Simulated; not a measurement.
```xyz
40
Lattice="4.7583 -1.5237 5.6478 6.1387 4.5710 0.0036 -1.3804 6.0946 5.6442" Properties=species:S:1:pos:R:3 pbc="T T T"
B     8.4368    7.6080   10.3671
Ga    3.2457    6.1290    3.7632
Ga    3.2533   -0.0256    3.7650
Ga    3.1981    3.0540    3.8686
Ga    6.2170    3.0437    7.3809
Ga    1.4960    1.5216    1.7281
Ga    6.3000    6.1361    7.4510
Ga    6.3329    9.0950    7.4821
Ga    4.7565    4.5665    1.2405
Ga    3.4236    7.6217    6.9118
Ga    3.3143    1.5144    6.7703
Ga    3.3343    4.5901    6.7624
Ga    6.1527    1.5347    4.4284
Ga    4.7257    4.5942   10.1297
Ga    6.1078    4.5641    4.4897
Ga    6.1365    7.5894    4.4796
O     9.7720    7.6076    9.9099
O     5.1341    6.0948    4.1549
O     3.7395    6.1013    9.8194
O     5.1062    3.0494    4.1932
O     4.2914    3.0461    7.1145
O    10.4877    4.5699    7.0541
O     4.3850    6.0884    7.0039
O     5.7827    3.0662    1.4742
O     3.3594    4.5380    2.4351
O     3.3735    1.5656    2.4346
O     8.1295    5.9230    8.0236
O     2.0205    4.7454    8.0201
O     5.9884    7.6046    8.7154
O     6.0668    4.5586    8.8582
O     7.4814    4.5626    3.2181
O     1.3003    3.0668    3.1542
O     6.6796    7.6304    6.2138
O     6.5852    4.5509    6.2524
O     0.4487    6.0975    6.2368
O     6.5822    1.5260    6.2239
O     2.8837    4.6290    4.9745
O     2.8716    1.4789    4.9806
O     3.0977    7.8979    5.0460
O     9.2293    2.7504    5.0335
```

These are results of DFT PBEsol, scalar-relativistic, plane waves, PAW, not measurements.

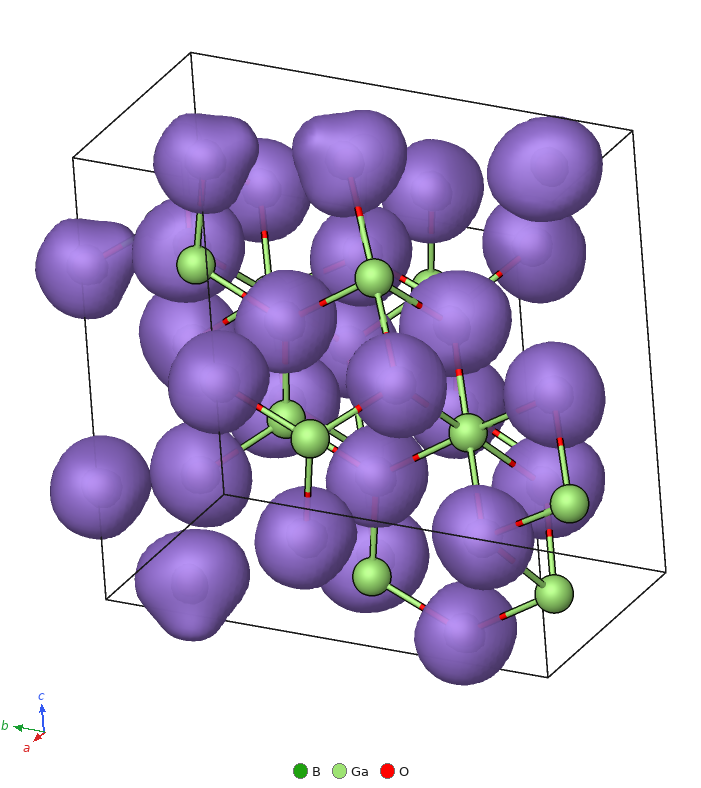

Ga15BO24 (cell with a defect). Isosurface of the electron localisation function at 0.65 (purple), seen at an oblique angle. Core shells and regions of very low density are left out. Sticks mark near contacts.

Core electrons are frozen (PAW), and the valence fields are smoothed inside the atomic spheres.

> Describe the localisation domains.

At this value the surface marks out three regions on O in which the atom's valence shell and bonds are merged and 21 regions wrapped around O (the valence shell of each), counted in one cell of 40 atoms. Any copies at cell faces, edges or corners count once. Profiles from the grid: B–O (1.40 Å): the ELF peaks at about 0.85 between the atoms: a shared but strongly polarised pair. Ga–O (1.81 Å): the ELF peaks at about 0.80 in the valence shell of O, 0.6 Å from its nucleus, and is about 0.40 at the midpoint.

> Does the calculation make it a metal, or give it a gap?

It is gapped, with a Kohn–Sham gap of 3.1 eV at the computed k-points (the band edges may lie off the mesh, which would make the gap smaller).

Timing: the PBEsol relaxation behind this (40 atoms in its input) took 3.7 min on 8 threads of Arm Neoverse N1, with a peak memory of 2 GiB. Command: `dft run input.yaml --threads 8 --pin off --max-ram 16384MiB --backend cpu --events-out ev --progress --plain --runs-dir out`. The host was shared, so the time is rough. The program was a development build.
